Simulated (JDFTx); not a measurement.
System: SnS₂, space group P-3m1 (No. 164).

Starting cell:
```xyz
3
Lattice="3.6390 0.0000 0.0000 -1.8195 3.1515 0.0000 0.0000 0.0000 5.8680" Properties=species:S:1:pos:R:3 pbc="T T T"
Sn    0.0000    0.0000    0.0000
S     1.8195    1.0505    4.4010
S     0.0000    2.1010    1.4670
```

Computed with JDFTx 1.7.0 (patched build): plane-wave DFT, no spin polarisation; energies at scaled volumes of the given cell, shape and fractions fixed, counted from the fit's minimum, third-order Birch-Murnaghan fit. Level: PBE.

k mesh 8×8×5; occupations Fermi–Dirac; smearing width 0.05 eV; potentials PseudoDojo SR PBE 0.5 standard; wave cutoff 979.6 eV; density cutoff 7837 eV.

Describe the result: the energy against volume. The volume takes the values 21.09, 21.53, 21.98, 22.43, 22.88, 23.33, 23.78 Å³/atom.

A third-order Birch–Murnaghan fit gives V0 = 23.72 Å³/atom, B0 = 71.7 GPa and B′ = 4.7. The energy falls from 82.00 meV/atom at volume 21.09 Å³/atom to 0.03 meV/atom at 23.78 Å³/atom.

```csv
volume (Å³/atom),energy (meV/atom)
21.09,82.00
21.53,54.24
21.98,32.95
22.43,17.45
22.88,7.15
23.33,1.50
23.78,0.03
```

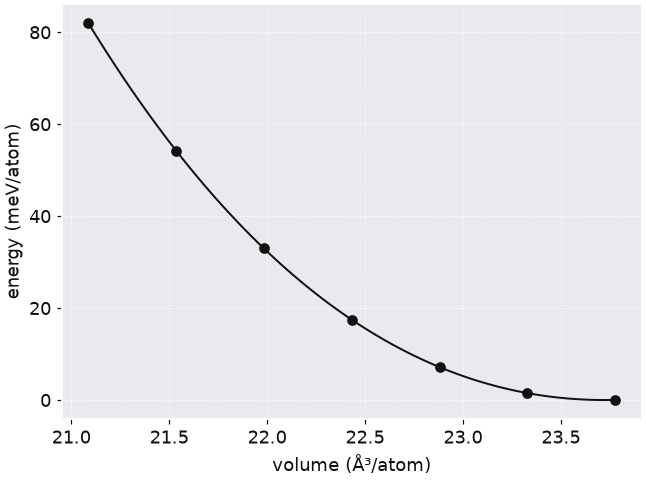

Limits of the calculation: the fit and the printed pressures don't fully agree, or the minimum lies near the end of the range; shape and atomic fractions are frozen while scaling, which makes layered, chain and framework solids too stiff.
